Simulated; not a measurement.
Consider ZrPbO3.

```xyz
5
Lattice="4.1513 0.0000 0.0000 0.0000 4.1513 0.0000 0.0000 0.0000 4.1513" Properties=species:S:1:pos:R:3 pbc="T T T"
Pb    2.0757    2.0757    2.0757
Zr    0.0000    0.0000    0.0000
O     0.0000    2.0757    0.0000
O     0.0000    0.0000    2.0757
O     2.0757    0.0000    0.0000
```

Space group Pm-3m; a cell that goes back to a database of computed crystals (as listed there, or changed since), not necessarily the ambient phase.

Theory: Kohn-Sham DFT of a periodic cell, r2SCAN with D4, built-in PAW.

> What will maps of the valence pseudo-density and electron localisation function show?

Zr–O (2.08 Å): ρ at the midpoint is about 0.71 e/Å³; the ELF peaks at about 0.85 in the valence shell of O, 0.6 Å from its nucleus, and drops to about 0.20 between the two atoms; no localised pair shows between them.
Pb–O (2.94 Å): ρ at the midpoint is about 0.14 e/Å³; the ELF is about 0.10 at the midpoint (no shared electron pair shows on this line).

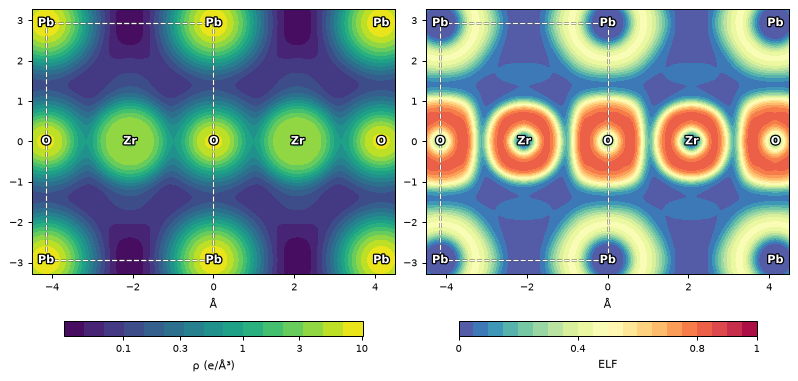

Computed valence pseudo-density and electron localisation function on the (011) plane of the conventional cell, in this order. 

In a PAW calculation such maps are meaningful between the atoms, not at the nuclei.

Time and hardware: the r2SCAN+D4 cell relaxation behind this (5 atoms in its input) needed 19 s of wall time on 2 threads of Arm Neoverse V1, with a peak memory of 0.54 GiB. The command was `dft run input.yaml --threads 2 --pin off --max-ram 5632MiB --backend cpu --events-out ev --progress --plain --runs-dir out`. The host was shared, so the time is rough. The program was a development build.
